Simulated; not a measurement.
**Ga15P16: a changed input and its effect**

System: Ga15P16 (defect cell, 31 atoms in the cell, total charge −1).
Method of run A: DFT PBE, scalar-relativistic, plane waves, PAW, spin-polarised.

The structure derives from a Materials Project entry. Text and figures count atoms from 1; the logs count them from 0 in places.

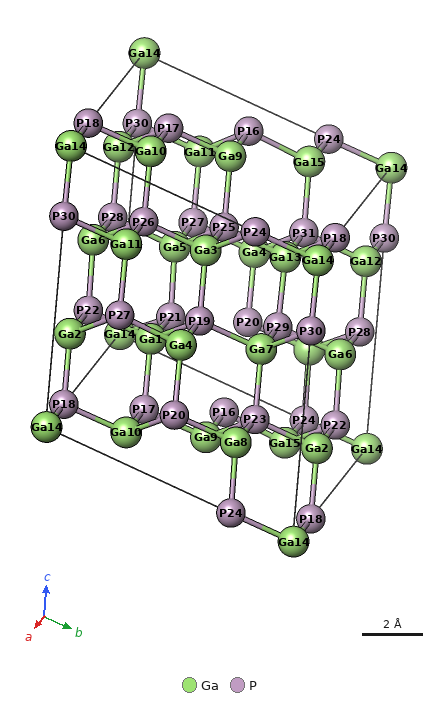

The input geometry (ball-and-stick view of the cell of the calculation, seen slightly off an axis; atoms are numbered from 1 in the order of the input). Near neighbours in the crystal (not all of them lie inside the picture): Ga has 4 P at 2.37 to 2.41 Å; P has 3 Ga at 2.37 Å; P has 4 Ga at 2.39 to 2.41 Å.

## The input, run A
```yaml
crystal:
  lattice:
    - [5.5051169748, 5.5051169748, -5.5051169748]
    - [-5.5051169748, -5.5051169748, -5.5051169748]
    - [-5.5051169748, 5.5051169748, 5.5051169748]
  atoms:
    - { symbol: Ga, position: [0.496259107, 0.2513620649, 0.25] }
    - { symbol: Ga, position: [0.75, 0.0, 0.25] }
    - { symbol: Ga, position: [0.75, 0.5, 0.75] }
    - { symbol: Ga, position: [0.0013620649, 0.5, 0.496259107] }
    - { symbol: Ga, position: [0.25, 0.2513620649, 0.496259107] }
    - { symbol: Ga, position: [0.4986379351, -0.0051029579, 0.4986379351] }
    - { symbol: Ga, position: [0.7448970421, 0.7486379351, 0.4986379351] }
    - { symbol: Ga, position: [1.0013620649, 0.746259107, 0.25] }
    - { symbol: Ga, position: [0.496259107, 0.5, 0.0013620649] }
    - { symbol: Ga, position: [0.7551029579, 0.253740893, 0.003740893] }
    - { symbol: Ga, position: [0.003740893, 0.253740893, 0.7551029579] }
    - { symbol: Ga, position: [0.25, 1.0, 0.75] }
    - { symbol: Ga, position: [0.4986379351, 0.7486379351, 0.7448970421] }
    - { symbol: Ga, position: [0.003740893, 0.0051029579, 0.003740893] }
    - { symbol: Ga, position: [0.25, 0.746259107, 0.0013620649] }
    - { symbol: P, position: [0.25, 0.5, 0.0093844855], spin: 0.5 }
    - { symbol: P, position: [0.5009380958, 0.2510657945, 0.0010657945] }
    - { symbol: P, position: [0.7501276987, 0.0001276987, -0.0009380958] }
    - { symbol: P, position: [0.7498723013, 0.5, 0.4989342055] }
    - { symbol: P, position: [0.0093844855, 0.5, 0.25], spin: 0.5 }
    - { symbol: P, position: [0.25, 0.2593844855, 0.25], spin: 0.5 }
    - { symbol: P, position: [0.4989342055, -0.0001276987, 0.25] }
    - { symbol: P, position: [0.7498723013, 0.7489342055, 0.25] }
    - { symbol: P, position: [0.0010657945, 0.7509380958, 0.0010657945] }
    - { symbol: P, position: [0.4989342055, 0.5, 0.7498723013] }
    - { symbol: P, position: [0.7501276987, 0.2490619042, 0.7501276987] }
    - { symbol: P, position: [0.0010657945, 0.2510657945, 0.5009380958] }
    - { symbol: P, position: [0.25, -0.0001276987, 0.4989342055] }
    - { symbol: P, position: [0.4906155145, 0.7406155145, 0.4906155145], spin: 0.5 }
    - { symbol: P, position: [-0.0009380958, 0.0001276987, 0.7501276987] }
    - { symbol: P, position: [0.25, 0.7489342055, 0.7498723013] }
  host:
    lattice:
      - [0.0, 2.7525584874, 2.7525584874]
      - [2.7525584874, 0.0, 2.7525584874]
      - [2.7525584874, 2.7525584874, 0.0]
    atoms:
      - { symbol: Ga, position: [0.0, 0.0, 0.0] }
      - { symbol: P, position: [0.25, 0.25, 0.25] }
total_charge: -1
basis:
  ecutwfc: 420
  xc_grid: 2
kpoints:
  mp_grid: { grid: [3, 3, 3], shift: [0.0, 0.0, 0.0] }
hamiltonian:
  xc: pbe
scf:
  occupations: { method: gaussian, width: 0.01 }
output:
  forces: true
  stress: false
  eigenvalues: true
  populations: true
  charged_corrections:
    defect_position: [0.25, 0.5, 0.25]
    epsilon: [[12.8535, 0.0, 0.0], [0.0, 12.8535, 0.0], [0.0, 0.0, 12.8535]]
  write_density: true
  write_potential: true
  elf: true
  volumetric_format: npy
magnetization:
  spin_polarized: true
relax:
  adjacent_minimum: "off"
  f_tol: 0.025
  max_steps: 45
```

Launched with:
```bash
dft run input.yaml --threads 4 --pin off --max-ram 8192MiB --backend cpu --events-out ev --progress --plain --runs-dir out
```

Hardware: 4 threads of Arm Neoverse V1, 24 GiB of memory available, shared host.

## Output, shortened to warnings, some set-up lines, iterations and results (run A)
```
Basis set: ecut = 420 eV, 13067 PW (Γ), exchange–correlation on 128×128×128 points (8 copies of the dense FFT grid, shifted against one another)
Symmetry: 24 space group operations
k-points: 4 of 27 (time reversal used)
Initial density: superposition of atomic densities (chi_scale 0.1, normalization cell)
[...]
SCF iter   1: F=—  HF=-68843.682500 eV  |F-HF|=—  |Δ(HF+E_count)|=         —  Δρ=2.23e-2 (↑2.12e-2 ↓2.23e-2)  dr2=1.66e1  dr2_m=5.18e-2  M=0.889 μB ∫|m|=1.066 μB  β_m=0.30  …
SCF iter   2: F=—  HF=-68840.664395 eV  |F-HF|=—  |Δ(HF+E_count)|=    3.02e0  Δρ=1.55e-2 (↑1.48e-2 ↓1.55e-2)  dr2=6.82e0  dr2_m=2.86e-2  M=0.889 μB ∫|m|=1.024 μB  β_m=0.30  …
SCF iter   3: F=—  HF=-68839.286968 eV  |F-HF|=—  |Δ(HF+E_count)|=    1.38e0  Δρ=5.67e-3 (↑5.67e-3 ↓5.56e-3)  dr2=5.51e-1  dr2_m=1.65e-2  M=0.889 μB ∫|m|=0.991 μB  β_m=0.30  …
SCF iter   4: F=—  HF=-68839.301316 eV  |F-HF|=—  |Δ(HF+E_count)|=   1.43e-2  Δρ=2.22e-3 (↑2.22e-3 ↓1.97e-3)  dr2=8.21e-2  dr2_m=9.42e-3  M=0.889 μB ∫|m|=0.972 μB  β_m=0.30  …
SCF iter   5: F=—  HF=-68839.314371 eV  |F-HF|=—  |Δ(HF+E_count)|=   1.31e-2  Δρ=1.19e-3 (↑1.19e-3 ↓1.12e-3)  dr2=1.61e-2  dr2_m=5.34e-3  M=0.889 μB ∫|m|=0.961 μB  β_m=0.30  …
[... 20 lines ...]
SCF iter   4: F=—  HF=-68839.373103 eV  |F-HF|=—  |Δ(HF+E_count)|=   2.08e-4  Δρ=8.88e-6 (↑7.64e-6 ↓8.88e-6)  dr2=1.46e-6  dr2_m=5.05e-8  M=0.889 μB ∫|m|=0.923 μB  β_m=0.82  …
SCF iter   5: F=—  HF=-68839.373104 eV  |F-HF|=—  |Δ(HF+E_count)|=   1.26e-6  Δρ=3.20e-6 (↑3.09e-6 ↓3.20e-6)  dr2=2.02e-7  dr2_m=1.40e-9  M=0.889 μB ∫|m|=0.923 μB  β_m=0.69  …
SCF iter   6: F=-68839.373104 eV  HF=-68839.373104 eV  |F-HF|=5.28e-9  |Δ(HF+E_count)|=   7.52e-8  Δρ=8.83e-7 (↑8.83e-7 ↓8.09e-7)  dr2=2.77e-8  dr2_m=2.06e-10  M=0.889 μB …
SCF 3 converged in 6 iterations: F = -68839.373104 eV  dr2 = 2.77e-8
relax step   3: F+E_penalty+E_count = -68839.37310389 eV  Δ(F+E_penalty+E_count) = -2.480e-3 eV  max|allowed force component| = 4.895e-3 eV/Å  Δτ_max = 0.0097 Å  (6 SCF …
SCF converged after 6 iterations
Magnetization: 0.8889 μB (138.4444 up, 137.5556 down)
Absolute magnetization: 0.9250 μB (∫|ρ↑−ρ↓|, with the PAW one-centre terms)
Spin contamination: 0.0063 ħ² per cell (⟨S²⟩ above its minimum at these occupations)
Per-site moments (μB) at R_I (Å): [(0.002244318797182842, 0.9772278961005848), (0.002291996999602689, 0.9873901312189087), (0.002291996999602959, 0.987390131218909), (0.002244318797182656, 0.9772278961005852), (0.0022443187971826948, 0.9772278961005848), (0.0022443187971824415, 0.9772278961005848), …
Free energy (F): -68839.373104 eV
Harris-Foulkes:  -68839.373104 eV  (|F-HF|=5.28e-9)
Internal energy: -68839.371127 eV  (E = F + TS)
E sigma→0 (E₀):  -68839.372116 eV
Entropy (-TS):   -0.001977 eV (-0.064 meV/atom)
Fermi energy:    6.221485 eV
--- Per-component energies (eV) ---
  E_band       = -1049.845751
  E_kinetic    = 2848.628874
  E_local      = -34239.793313  (includes V_loc(G=0)·N_el)
  E_nonlocal   = 6916.374745
  E_hartree    = 15779.059012
  E_xc         = -2018.441667
  E_vxc        = -1839.513228  (∫ρ·V_xc dr)
  E_paw        = -38945.243667  (= ΣΔE_a)
  E_vpaw       = -6293.664622  (= ΣTr[D̂ρ^β])
  E_aug_tail   = -0.001451  (compensation charges beyond the density's cutoff)
  E_ewald      = -19179.953660
  E_smearing   = -0.001977  (= −TS)
  E_closure    = 0.000000  (closes the sum)
  E_deformation_potential = -12.617816  (in the stress; not in F)
  Σ components = -68839.373104   (vs F -68839.373104, Δ=0.00e0)
--- Forces (eV/Å), atoms counted from 1 ---
  atom   1  Ga     0.00343452     0.00343452     0.00489537
[...]
```

For run B the input was changed thus:
```diff
-    - { symbol: P, position: [0.25, 0.5, 0.0093844855], spin: 0.5 }
+    - { symbol: P, position: [0.25, 0.5, 0.0093844855], spin: 0.75 }
-    - { symbol: P, position: [0.0093844855, 0.5, 0.25], spin: 0.5 }
-    - { symbol: P, position: [0.25, 0.2593844855, 0.25], spin: 0.5 }
+    - { symbol: P, position: [0.0093844855, 0.5, 0.25], spin: 0.75 }
+    - { symbol: P, position: [0.25, 0.2593844855, 0.25], spin: 0.75 }
-    - { symbol: P, position: [0.4906155145, 0.7406155145, 0.4906155145], spin: 0.5 }
+    - { symbol: P, position: [0.4906155145, 0.7406155145, 0.4906155145], spin: 0.75 }
-total_charge: -1
```

How does run B compare with run A?

The total energies belong to different systems, so their difference says nothing on which is more stable or more accurate. The net moment of the cell goes from 0.89 to 1.89 μB. A charged cell is computed with a uniform neutralising background, so its energy and pressure depend on the cell and aren't those of a real crystal. The SCF takes 17 iterations over all geometry steps against 24.

## Output, shortened to warnings, some set-up lines, iterations and results (run B)
```
Basis set: ecut = 420 eV, 13067 PW (Γ), exchange–correlation on 128×128×128 points (8 copies of the dense FFT grid, shifted against one another)
Symmetry: 24 space group operations
k-points: 4 of 27 (time reversal used)
Initial density: superposition of atomic densities (chi_scale 0.1, normalization cell)
[...]
SCF iter   1: F=—  HF=-68848.590513 eV  |F-HF|=—  |Δ(HF+E_count)|=         —  Δρ=2.16e-2 (↑2.05e-2 ↓2.16e-2)  dr2=1.29e1  dr2_m=9.84e-2  M=1.889 μB ∫|m|=2.057 μB  β_m=0.30  …
SCF iter   2: F=—  HF=-68846.601109 eV  |F-HF|=—  |Δ(HF+E_count)|=    1.99e0  Δρ=1.56e-2 (↑1.49e-2 ↓1.56e-2)  dr2=5.86e0  dr2_m=5.59e-2  M=1.889 μB ∫|m|=2.027 μB  β_m=0.30  …
SCF iter   3: F=—  HF=-68845.490121 eV  |F-HF|=—  |Δ(HF+E_count)|=    1.11e0  Δρ=5.05e-3 (↑4.97e-3 ↓5.05e-3)  dr2=4.51e-1  dr2_m=3.40e-2  M=1.889 μB ∫|m|=1.970 μB  β_m=0.30  …
SCF iter   4: F=—  HF=-68845.509835 eV  |F-HF|=—  |Δ(HF+E_count)|=   1.97e-2  Δρ=2.58e-3 (↑2.58e-3 ↓2.19e-3)  dr2=6.96e-2  dr2_m=1.95e-2  M=1.889 μB ∫|m|=1.959 μB  β_m=0.30  …
SCF iter   5: F=—  HF=-68845.531143 eV  |F-HF|=—  |Δ(HF+E_count)|=   2.13e-2  Δρ=1.67e-3 (↑1.67e-3 ↓1.37e-3)  dr2=1.66e-2  dr2_m=1.10e-2  M=1.888 μB ∫|m|=1.958 μB  β_m=0.30  …
[... 11 lines ...]
SCF iter   2: F=-68845.564741 eV  HF=-68845.564741 eV  |F-HF|=5.93e-8  |Δ(HF+E_count)|=   3.62e-8  Δρ=2.51e-6 (↑2.51e-6 ↓2.05e-6)  dr2=6.23e-8  dr2_m=2.26e-8  M=1.889 μB …
SCF iter   3: F=-68845.564741 eV  HF=-68845.564741 eV  |F-HF|=2.84e-8  |Δ(HF+E_count)|=   7.11e-8  Δρ=1.75e-6 (↑9.94e-7 ↓1.75e-6)  dr2=7.22e-8  dr2_m=8.44e-9  M=1.889 μB …
SCF iter   4: F=-68845.564741 eV  HF=-68845.564741 eV  |F-HF|=1.14e-9  |Δ(HF+E_count)|=   1.99e-8  Δρ=2.85e-7 (↑2.59e-7 ↓2.85e-7)  dr2=1.45e-9  dr2_m=2.62e-10  M=1.889 μB …
SCF 2 converged in 4 iterations: F = -68845.564741 eV  dr2 = 1.45e-9
relax step   2: F+E_penalty+E_count = -68845.56474127 eV  Δ(F+E_penalty+E_count) = -1.139e-7 eV  max|allowed force component| = 1.266e-2 eV/Å  Δτ_max = 0.0000 Å  (4 SCF …
SCF converged after 4 iterations
Magnetization: 1.8888 μB (138.4444 up, 136.5556 down)
Absolute magnetization: 1.9545 μB (∫|ρ↑−ρ↓|, with the PAW one-centre terms)
Spin contamination: 0.0304 ħ² per cell (⟨S²⟩ above its minimum at these occupations)
Per-site moments (μB) at R_I (Å): [(0.003873104574611897, 0.9795676006553988), (0.0062488257424965854, 0.9873362721417194), (0.006248825742496986, 0.9873362721417195), (0.0038731045746117853, 0.979567600655399), (0.0038731045746118833, 0.9795676006553988), (0.0038731045746116573, …
Free energy (F): -68845.564741 eV
Harris-Foulkes:  -68845.564741 eV  (|F-HF|=1.14e-9)
Internal energy: -68845.563458 eV  (E = F + TS)
E sigma→0 (E₀):  -68845.564100 eV
Entropy (-TS):   -0.001283 eV (-0.041 meV/atom)
Fermi energy:    5.999378 eV
--- Per-component energies (eV) ---
  E_band       = -1056.533769
  E_kinetic    = 2837.530391
  E_local      = -34337.466470  (includes V_loc(G=0)·N_el)
  E_nonlocal   = 6914.136060
  E_hartree    = 15825.535094
  E_xc         = -2008.928252
  E_vxc        = -1827.202853  (∫ρ·V_xc dr)
  E_paw        = -38945.442184  (= ΣΔE_a)
  E_vpaw       = -6294.599564  (= ΣTr[D̂ρ^β])
  E_aug_tail   = -0.001375  (compensation charges beyond the density's cutoff)
  E_ewald      = -19130.926723
  E_smearing   = -0.001283  (= −TS)
  E_closure    = 0.000000  (closes the sum)
  Σ components = -68845.564741   (vs F -68845.564741, Δ=0.00e0)
--- Forces (eV/Å), atoms counted from 1 ---
  atom   1  Ga    -0.00789917    -0.00789917     0.01265787
  atom   2  Ga     0.00000000    -0.00000000     0.00000000
[...]
```

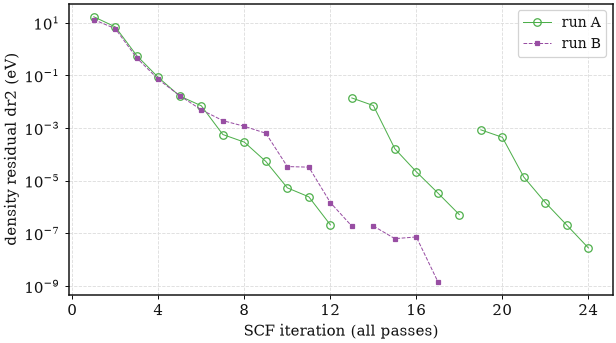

Convergence of the two runs: density residual dr2 against the SCF iteration. A break in a curve parts two SCF passes. Run A takes 24 iterations in all, and run B takes 17.

## The two runs side by side

| quantity | run A | run B |
| --- | --- | --- |
| outcome | converged | converged |
| free energy per atom (eV) | −2220.6249 | −2220.8247 |
| gap on the mesh (eV) | 0.00 | 0.00 |
| net moment of the cell (μB) | 0.89 | 1.89 |
| absolute moment of the cell (μB) | 0.92 | 1.95 |
| largest force (eV/Å) | 0.007 | 0.017 |
| SCF iterations | 24 | 17 |
| irreducible k-points | 4 | 4 |
| wall time (shared host) | 3.1 min | 2.4 min |
